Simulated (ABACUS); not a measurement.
**AlCu$_{3}$: single-point calculation (part 2 of 2)**

Continued. System: AlCu$_{3}$ (P1, 4 atoms in the cell). Method: Kohn-Sham DFT of a periodic cell, PBEsol, PseudoDojo NC SR 0.4.1 PBEsol standard, no spin polarisation (ABACUS 3.10.1); cutoff 1251.72 eV, 8×8×8 k-mesh, fermi-dirac of 0.05 eV. The structure derives from a Materials Project entry. It belongs to a series of runs on one base structure; here: atoms moved at random by about 0.05 A.

## Output, continued
```
----------------------------------------------------------

 PW ALGORITHM --------------- ION=   1  ELEC=   7--------------------------------

 Density error is 1.01912552961e-05
                          Error Threshold = 1.89571728915e-07
----------------------------------------------------------
     Energy           Rydberg                 eV
----------------------------------------------------------
 E_KohnSham     -1141.4411583464     -15530.1036852307
 E_Harris       -1141.5492564543     -15531.5744354419
 E_Fermi        1.1563005052         15.7322754709
----------------------------------------------------------

 PW ALGORITHM --------------- ION=   1  ELEC=   8--------------------------------

 Density error is 1.82151696399e-06
                          Error Threshold = 1.69854254934e-08
----------------------------------------------------------
     Energy           Rydberg                 eV
----------------------------------------------------------
 E_KohnSham     -1141.4411582272     -15530.1036836090
 E_Harris       -1141.4880884443     -15530.7422019707
 E_Fermi        1.1561582535         15.7303400373
----------------------------------------------------------

 PW ALGORITHM --------------- ION=   1  ELEC=   9--------------------------------

 Density error is 7.58335577542e-08
                          Error Threshold = 3.03586160665e-09
----------------------------------------------------------
     Energy           Rydberg                 eV
----------------------------------------------------------
 E_KohnSham     -1141.4411586716     -15530.1036896564
 E_Harris       -1141.4318379959     -15529.9768753566
 E_Fermi        1.1560431654         15.7287741831
----------------------------------------------------------

 PW ALGORITHM --------------- ION=   1  ELEC=  10--------------------------------

 Density error is 6.20935601775e-09
                          Error Threshold = 1.26389262924e-10
----------------------------------------------------------
     Energy           Rydberg                 eV
----------------------------------------------------------
 E_KohnSham     -1141.4411586783     -15530.1036897475
 E_KS(sigma->0) -1141.4410265869     -15530.1018925511
 E_Harris       -1141.4396357573     -15530.0829693433
 E_band         -83.1057321293       -1130.7114934202
 E_one_elec     -734.6802826599      -9995.8380524252
 E_Hartree      398.8981988662       5427.2884265175
 E_xc           -140.9089470849      -1917.1645795355
 E_Ewald        -664.7498636168      -9044.3858899114
 E_entropy(-TS) -0.0002641829        -0.0035943930
 E_descf        0.0000000000         0.0000000000
 E_exx          0.0000000000         0.0000000000
 E_Fermi        1.1560595581         15.7289972181
----------------------------------------------------------

 charge density convergence is achieved
 final etot is -15530.10369 eV
 EFERMI = 15.728997218 eV

 STATE ENERGY(eV) AND OCCUPATIONS    NSPIN == 1
 1/65 kpoint (Cartesian) = 0.0000 0.0000 0.0000 (4909 pws)
       1       -97.1745     0.00390625
       2       -97.1712     0.00390625
       3       -96.8663     0.00390625
       4       -54.7555     0.00390625
       5       -54.7521     0.00390625
       6       -54.7371     0.00390625
       7       -54.7270     0.00390625
       8       -54.7154     0.00390625
       9       -54.7131     0.00390625
      10       -54.4241     0.00390625
      11       -54.4226     0.00390625
      12       -54.4204     0.00390625
      13        5.02901     0.00390625
      14        11.0081     0.00390625
      15        11.0233     0.00390625
      16        11.1126     0.00390625
      17        11.1245     0.00390625
      18        11.1405     0.00390625
      19        11.9454     0.00390625
      20        11.9548     0.00390625
      21        11.9574     0.00390625
      22        12.9864     0.00390625
      23        13.0048     0.00390625
      24        13.0083     0.00390625
      25        13.2045     0.00390625
      26        13.2079     0.00390625
      27        13.3072     0.00390625
      28        13.3190     0.00390625
      29        19.3166    2.69118e-34
      30        19.3211    2.46040e-34
      31        19.4477    1.95493e-35
      32        19.8731    3.94820e-39
      33        20.0205    2.07228e-40
      34        20.0416    1.35807e-40
      35        20.8475    1.35819e-47
      36        22.1300    9.84982e-59

 2/65 kpoint (Cartesian) = -0.021641 0.021641 0.021641 (4852 pws)
       1       -97.1744     0.00781250
       2       -97.1713     0.00781250
       3       -96.8663     0.00781250
       4       -54.7556     0.00781250
       5       -54.7521     0.00781250
       6       -54.7372     0.00781250
       7       -54.7270     0.00781250
       8       -54.7155     0.00781250
       9       -54.7130     0.00781250
      10       -54.4241     0.00781250
      11       -54.4226     0.00781250
      12       -54.4203     0.00781250
      13        5.24577     0.00781250
      14        10.9622     0.00781250
      15        10.9883     0.00781250
      16        11.0447     0.00781250
      17        11.2487     0.00781250
      18        11.2594     0.00781250
      19        11.9318     0.00781250
      20        11.9385     0.00781250
      21        11.9446     0.00781250
      22        12.8357     0.00781250
      23        12.8825     0.00781250
      24        12.8990     0.00781250
      25        13.2488     0.00781250
      26        13.2581     0.00781250
      27        13.3020     0.00781250
      28        13.3074     0.00781250
      29        17.2749    2.91996e-16
      30        18.8047    1.50467e-29
      31        18.8278    9.47369e-30
      32        19.9487    1.74174e-39
      33        20.5686    7.18055e-45
      34        20.6310    2.06114e-45
      35        21.6642    2.18979e-54
      36        22.0280    1.51433e-57

 3/65 kpoint (Cartesian) = -0.043282 0.043282 0.043282 (4822 pws)
       1       -97.1742     0.00781250
       2       -97.1714     0.00781250
       3       -96.8664     0.00781250
       4       -54.7557     0.00781250
       5       -54.7521     0.00781250
       6       -54.7368     0.00781250
       7       -54.7274     0.00781250
       8       -54.7157     0.00781250
       9       -54.7130     0.00781250
      10       -54.4242     0.00781250
      11       -54.4226     0.00781250
      12       -54.4200     0.00781250
      13        5.88495     0.00781250
      14        10.6703     0.00781250
      15        11.0157     0.00781250
      16        11.0274     0.00781250
      17        11.4554     0.00781250
      18        11.4693     0.00781250
      19        11.7493     0.00781250
      20        11.9009     0.00781250
      21        11.9048     0.00781250
      22        12.5797     0.00781250
      23        12.6628     0.00781250
      24        12.6845     0.00781250
      25        13.2317     0.00781250
      26        13.2536     0.00781250
      27        13.3335     0.00781250
      28        13.3412     0.00781250
      29        15.2389     0.00781207
      30        18.3446    1.49263e-25
      31        18.3569    1.16799e-25
      32        19.6157    1.35943e-36
      33        20.0634    1.75720e-40
      34        20.0893    1.04610e-40
      35        21.5352    2.88627e-53
      36        22.8832    5.64794e-65

 4/65 kpoint (Cartesian) = -0.064924 0.064924 0.064924 (4837 pws)
       1       -97.1740     0.00781250
       2       -97.1716     0.00781250
       3       -96.8664     0.00781250
       4       -54.7556     0.00781250
       5       -54.7522     0.00781250
       6       -54.7358     0.00781250
       7       -54.7284     0.00781250
       8       -54.7158     0.00781250
       9       -54.7133     0.00781250
      10       -54.4244     0.00781250
      11       -54.4225     0.00781250
      12       -54.4197     0.00781250
      13        6.90639     0.00781250
      14        9.68781     0.00781250
      15        11.1016     0.00781250
      16        11.1153     0.00781250
      17        11.5743     0.00781250
      18        11.6139     0.00781250
      19        11.6285     0.00781250
      20        11.9033     0.00781250
      21        11.9114     0.00781250
      22        12.4321     0.00781250
      23        12.4578     0.00781250
      24        12.4711     0.00781250
      25        13.2020     0.00781250
      26        13.2252     0.00781250
      27        13.3540     0.00781250
      28        13.3610     0.00781250
      29        14.0193     0.00781250
      30        18.2014    2.61591e-24
      31        18.2364    1.30034e-24
      32        19.1591    1.25751e-32
      33        19.1773    8.73751e-33
      34        19.4203    6.77360e-35
      35        21.2871    4.12841e-51
      36        24.6375    3.26656e-80

 5/65 kpoint (Cartesian) = -0.086565 0.086565 0.086565 (4850 pws)
       1       -97.1739     0.00390625
       2       -97.1717     0.00390625
       3       -96.8665     0.00390625
       4       -54.7555     0.00390625
       5       -54.7522     0.00390625
       6       -54.7351     0.00390625
       7       -54.7292     0.00390625
       8       -54.7158     0.00390625
       9       -54.7135     0.00390625
      10       -54.4245     0.00390625
      11       -54.4224     0.00390625
      12       -54.4196     0.00390625
      13        8.04175     0.00390625
      14        8.46557     0.00390625
      15        11.1537     0.00390625
      16        11.1689     0.00390625
      17        11.6017     0.00390625
      18        11.6588     0.00390625
      19        11.6664     0.00390625
      20        11.9302     0.00390625
      21        11.9430     0.00390625
      22        12.3254     0.00390625
      23        12.3490     0.00390625
      24        12.3910     0.00390625
      25        13.1908     0.00390625
      26        13.2143     0.00390625
      27        13.3558     0.00390625
      28        13.3635     0.00390625
      29        13.6445     0.00390625
      30        18.2724    3.16564e-25
      31        18.3874    3.17344e-26
      32        18.6539    1.53523e-28
      33        18.7459    2.43781e-29
      34        19.3199    2.52092e-34
      35        21.2002    1.17329e-50
      36        26.0912        0.00000

 6/65 kpoint (Cartesian) = 0.021641 -0.021641 0.021641 (4852 pws)
       1       -97.1744     0.00781250
       2       -97.1713     0.00781250
       3       -96.8663     0.00781250
       4       -54.7556     0.00781250
       5       -54.7521     0.00781250
       6       -54.7369     0.00781250
       7       -54.7273     0.00781250
       8       -54.7154     0.00781250
       9       -54.7130     0.00781250
      10       -54.4240     0.00781250
      11       -54.4225     0.00781250
      12       -54.4205     0.00781250
      13        5.24575     0.00781250
      14        10.9760     0.00781250
      15        10.9854     0.00781250
      16        11.0300     0.00781250
      17        11.2544     0.00781250
      18        11.2588     0.00781250
      19        11.9295     0.00781250
      20        11.9401     0.00781250
      21        11.9469     0.00781250
      22        12.8385     0.00781250
      23        12.8823     0.00781250
      24        12.8987     0.00781250
      25        13.2501     0.00781250
      26        13.2556     0.00781250
      27        13.2988     0.00781250
      28        13.3061     0.00781250
      29        17.2650    3.55818e-16
      30        18.8042    1.52139e-29
      31        18.8356    8.11995e-30
      32        19.9575    1.45920e-39
      33        20.5791    5.82335e-45
      34        20.6301    2.09890e-45
      35        21.6644    2.18083e-54
      36        22.0240    1.64004e-57

[... levels at 59 further k points ...]

------------------------------------------------------------------------------------------
 TOTAL-FORCE (eV/Angstrom)
------------------------------------------------------------------------------------------
                       Cu1        -0.0109757816        -0.1346391852        -0.4769108308
                       Cu2        -0.1646580703        -0.0584199691        -0.5282979753
                       Cu3        -0.1143408911         0.1184527539         0.3672689454
                       Al1         0.2899747431         0.0746064004         0.6379398607
------------------------------------------------------------------------------------------

----------------------------------------------------------------
 TOTAL-STRESS (KBAR)
----------------------------------------------------------------
        -2.6840749895         0.2004563892         1.7220187373
         0.2004563892        -2.8754017651         1.7486244692
         1.7220187373         1.7486244692        -7.1573876775
----------------------------------------------------------------
 TOTAL-PRESSURE: -4.238955 KBAR

 --------------------------------------------
 !FINAL_ETOT_IS -15530.1036897475478327 eV
 --------------------------------------------
```

## Standard output
```
ABACUS v3.10.1

               Atomic-orbital Based Ab-initio Computation at UStc

%%%%%%%%%%%%%%%%%%%%%%%%%%%%%%%%%%%%%%%%%%%%%%%%%%%%%%%%%%%%%%%%%%%%%%%%%%%%%%%%%%%%%%%%%%%%%%%%%%%%%%%%%
 Warning: the number of valence electrons in pseudopotential > 11 for Cu: [Ar] 3d10 4s1
 Pseudopotentials with additional electrons can yield (more) accurate outcomes, but may be less efficient.
 If you're confident that your chosen pseudopotential is appropriate, you can safely ignore this warning.
%%%%%%%%%%%%%%%%%%%%%%%%%%%%%%%%%%%%%%%%%%%%%%%%%%%%%%%%%%%%%%%%%%%%%%%%%%%%%%%%%%%%%%%%%%%%%%%%%%%%%%%%%

 UNIFORM GRID DIM        : 48 * 48 * 48
 UNIFORM GRID DIM(BIG)   : 48 * 48 * 48
 ---------------------------------------------------------
 Self-consistent calculations for electrons
 ---------------------------------------------------------
 SPIN    KPOINTS         PROCESSORS  THREADS
 1       260             4           4
 ---------------------------------------------------------
 Use plane wave basis
 ---------------------------------------------------------
 ELEMENT NATOM       XC
 Cu      3
 Al      1
 ---------------------------------------------------------
 Initial plane wave basis and FFT box
 ---------------------------------------------------------
 -------------------------------------------
 SELF-CONSISTENT :
 -------------------------------------------
 START CHARGE      : atomic
 ITER       ETOT/eV          EDIFF/eV         DRHO
 DA1     -1.55189707e+04   0.00000000e+00   1.5021e+00
 DA2     -1.55251650e+04  -6.19437596e+00   2.4991e+00
 DA3     -1.55299983e+04  -4.83327157e+00   2.4042e-02
 DA4     -1.55300992e+04  -1.00914571e-01   1.0905e-03
 DA5     -1.55301016e+04  -2.36158561e-03   1.0038e-03
 DA6     -1.55301033e+04  -1.72263239e-03   1.1374e-04
 DA7     -1.55301037e+04  -3.80978927e-04   1.0191e-05
 DA8     -1.55301037e+04   1.62169048e-06   1.8215e-06
 DA9     -1.55301037e+04  -6.04736563e-06   7.5834e-08
 DA10    -1.55301037e+04  -9.11739179e-08   6.2094e-09
----------------------------------------------------------------
 TOTAL-STRESS (KBAR)
----------------------------------------------------------------
        -2.6840749895         0.2004563892         1.7220187373
         0.2004563892        -2.8754017651         1.7486244692
         1.7220187373         1.7486244692        -7.1573876775
----------------------------------------------------------------
 TOTAL-PRESSURE: -4.238955 KBAR
```

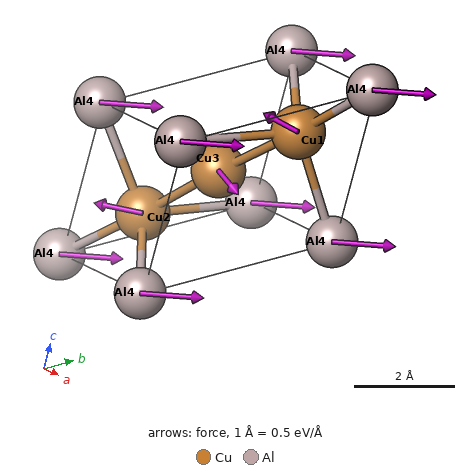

**Figure 1.** Forces on the atoms as pink arrows (ball-and-stick view of the cell of the calculation, seen slightly off an axis; atoms are numbered from 1 in the order of the input). The largest act on Al4 (0.70 eV/Å); Cu2 (0.56 eV/Å); Cu1 (0.50 eV/Å); Cu3 (0.40 eV/Å). The geometry is not a stationary point of this energy.

This output came from the following input.

## The input
```
INPUT_PARAMETERS
suffix              AlCu3
calculation         scf
basis_type          pw
pseudo_dir          ./
symmetry            1
dft_functional      pbesol
ecutwfc             92
pseudo_rcut         7
nspin               1
nbands              36
ks_solver           dav
smearing_method     fd
smearing_sigma      0.00367493
scf_thr             1e-08
scf_nmax            100
mixing_type         broyden
mixing_beta         0.7
cal_force           1
cal_stress          1
kpar                4
```

## File STRU
```
ATOMIC_SPECIES
Cu 63.5460 Cu.upf
Al 26.9815 Al.upf

LATTICE_CONSTANT
1.8897261246

LATTICE_VECTORS
0.0000000000 2.8880109880 2.8880109880
2.8880109880 0.0000000000 2.8880109880
2.8880109880 2.8880109880 0.0000000000

ATOMIC_POSITIONS
Direct

Cu
0.0
3
0.7572080000 0.7514350000 0.7481560000 1 1 1
0.2556330000 0.2569450000 0.2513670000 1 1 1
0.4894280000 0.4982750000 0.5108770000 1 1 1

Al
0.0
1
-0.0058130000 -0.0159550000 0.0065840000 1 1 1
```

## File KPT
```
K_POINTS
0
Gamma
8 8 8 0 0 0
```

Launched with:
```bash
OMP_NUM_THREADS=1 mpirun -np 4 abacus > log
```

## Key numbers

- outcome: converged
- space group (tolerance 0.01 Å): P1 (1)
- electrons treated: 60
- free energy: −15530.1037 eV
- Fermi energy: 15.729 eV
- gap on the k-point mesh: none (metallic)
- pressure: −0.42 GPa
- largest force (length of the vector): 0.705 eV/Å
- hardware: 4 threads of Intel Xeon (Sapphire Rapids), 32 GiB of memory available, shared host
